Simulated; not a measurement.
SnS

Input

```
crystal:
  lattice:
    - [11.3358232781, 0.0, 0.0]
    - [0.0, 3.9546071343, 0.0]
    - [0.0, 0.0, 4.5543274983]
  atoms:
    - { symbol: Sn, position: [0.1207497782, 0.25, 0.1360349013] }
    - { symbol: Sn, position: [0.3792502218, 0.75, 0.6360349013] }
    - { symbol: Sn, position: [0.6207497782, 0.25, 0.3639650987] }
    - { symbol: Sn, position: [0.8792502218, 0.75, 0.8639650987] }
    - { symbol: S, position: [0.8481141871, 0.25, 0.4873412177] }
    - { symbol: S, position: [0.6518858129, 0.75, 0.9873412177] }
    - { symbol: S, position: [0.3481141871, 0.25, 0.0126587823] }
    - { symbol: S, position: [0.1518858129, 0.75, 0.5126587823] }
basis:
  ecutwfc: 500
kpoints:
  mp_grid: { grid: [4, 8, 6] }
  band_path: { path: [VBM, CBM], npoints: 2 }
hamiltonian:
  xc: r2scan
scf:
  occupations: { method: gaussian, width: 0.02 }
output:
  forces: true
  stress: true
  eigenvalues: true
  write_density: true
  write_potential: true
  elf: true
  volumetric_format: npy
```

Command:

```sh
dft run input.yaml --threads 2 --pin off --max-ram 5120MiB --backend cpu --events-out ev --progress --plain --runs-dir out
```

Below, planes, directions and counts refer to the conventional cell (a = 11.34 Å, b = 3.95 Å, c = 4.55 Å, α = 90.00°, β = 90.00°, γ = 90.00°).

Space group Pnma.

Theory: DFT r2SCAN, scalar-relativistic, plane waves, PAW.

Question: What can the converged valence pseudo-density and electron localisation function tell about the bonding?

Answer: Sn–S (2.64 Å): the density is about 0.39 e/Å³ at the midpoint; the ELF peaks at about 0.90 in the valence shell of S, 0.9 Å from its nucleus, and is about 0.50 at the midpoint.

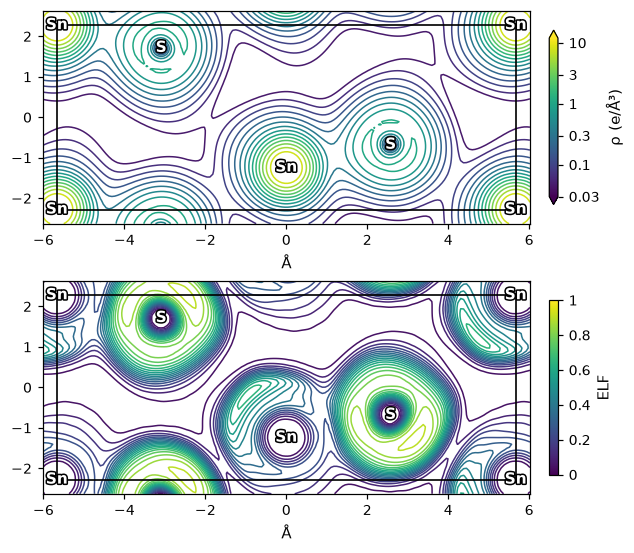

Computed valence pseudo-density and electron localisation function on the (010) plane of the conventional cell, in this order. 

Core electrons are frozen (PAW), and the valence fields are smoothed inside the atomic spheres.

Cost: the r2SCAN single point behind this (8 atoms in its input) needed 3.5 min of wall time on 2 threads of Intel Xeon at 2.5 GHz (Skylake/Cascade Lake), with a peak memory of 1.2 GiB. The host was shared with other jobs. The program was a development build.
